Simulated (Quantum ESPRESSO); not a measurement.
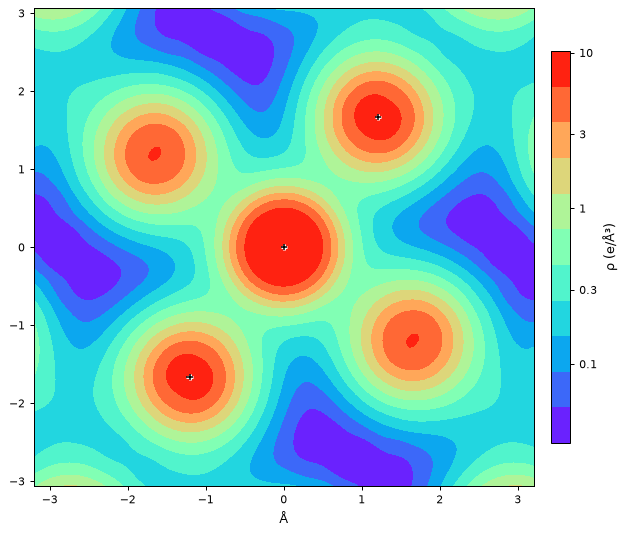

The valence electron density on a plane through atoms (crosses mark nuclei in the plane).

These are results of Kohn-Sham DFT of a periodic cell, PBEsol, GBRV 1.5 PBEsol in Quantum ESPRESSO, not measurements.

Candidates:
A. SnO2, a = 4.74 Å, b = 4.74 Å, c = 3.19 Å, α = 90.00°, β = 90.00°, γ = 90.00°. Space group P4₂/mnm; computed pressure about 5 GPa in this cell.
B. GaN, a = 4.51 Å, b = 4.51 Å, c = 4.51 Å, α = 90.00°, β = 90.00°, γ = 90.00°. Space group F-43m; a cell that goes back to a database of computed crystals (as listed there, or changed since), not necessarily the ambient phase.
C. HfO2, a = 5.12 Å, b = 5.12 Å, c = 5.12 Å, α = 90.00°, β = 90.00°, γ = 90.00°. Space group Fm-3m; computed pressure about −12 GPa in this cell.

> Which system is this?

Candidate A: SnO2 on the (111) plane of the conventional cell, which holds Sn and O. Sn–O (2.06 Å): ρ is about 0.66 e/Å³ halfway.

Time and hardware: 3 timed runs behind this (PBEsol single point; inputs of 2 to 6 atoms) needed 14 s to 1.8 min of wall time each, on 2 MPI ranks of Arm Neoverse V1 or Intel Xeon Platinum 8259CL (Skylake/Cascade Lake). The hosts were shared, so the times are rough. The version of Quantum ESPRESSO was 7.5.
